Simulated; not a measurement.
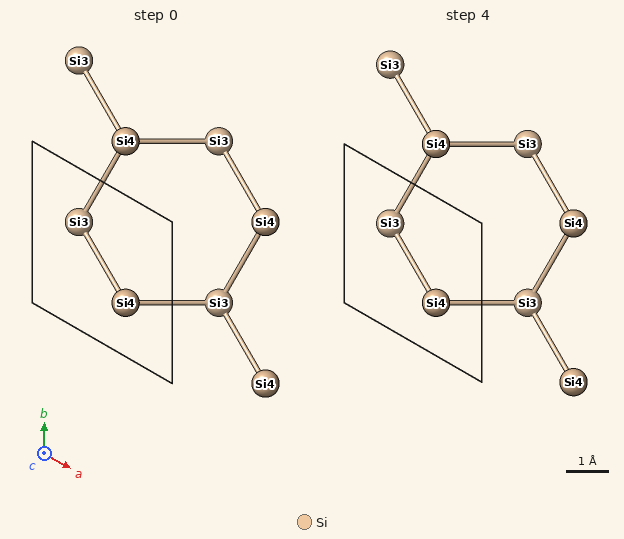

The structure of crystalline Si (set up in P6_3/mmc) before (left) and after (right) a relaxation, at one scale.

A ball-and-stick model of the cell of the calculation, repeated 2 × 2 × 1 with one cell outlined, seen along the c axis.

Case: relaxed at 5 GPa.

Level of theory: DFT PBE, scalar-relativistic, plane waves, PAW. Set-up: plane-wave cutoff 420 eV; k-point mesh 12 × 12 × 6; occupations fixed; target pressure 5 GPa; no spin polarisation; cell and atoms relaxed; force threshold 0.001 eV/Å; at most 60 steps.

What changed between the two?

Answer. No atom moves by more than 0.005 Å relative to the cell. The drawn cell changes as follows: a = b 3.851 → 3.786 Å (−1.7 %), c 6.366 → 6.264 Å (−1.6 %); the volume changes by −4.9 %. Near-neighbour distances that change, for instance: Si–Si 2.381 → 2.341 Å, Si–Si 2.364 → 2.324 Å. The space group stays P6_3/mmc (No. 194). Over 3 accepted moves (4 points after the start) the energy rises by 15.0 meV per atom. With the target pressure of 5 GPa, the enthalpy E + pV changes by −16.4 meV per atom. The largest force component goes from 0.0005 to under 0.0001 eV/Å. Pressure: 0.00 GPa at the start and 4.99 GPa at the end. At 1 point the geometry stayed and the basis and grid were re-selected for the new cell (energy shift of 0.1 meV per atom at most each time). The run took 22 s on 1 thread of Intel(R) Xeon(R) Platinum 8259CL CPU @ 2.50GHz (Skylake/Cascade Lake), with other jobs on the host, peak memory 0.43 GiB.
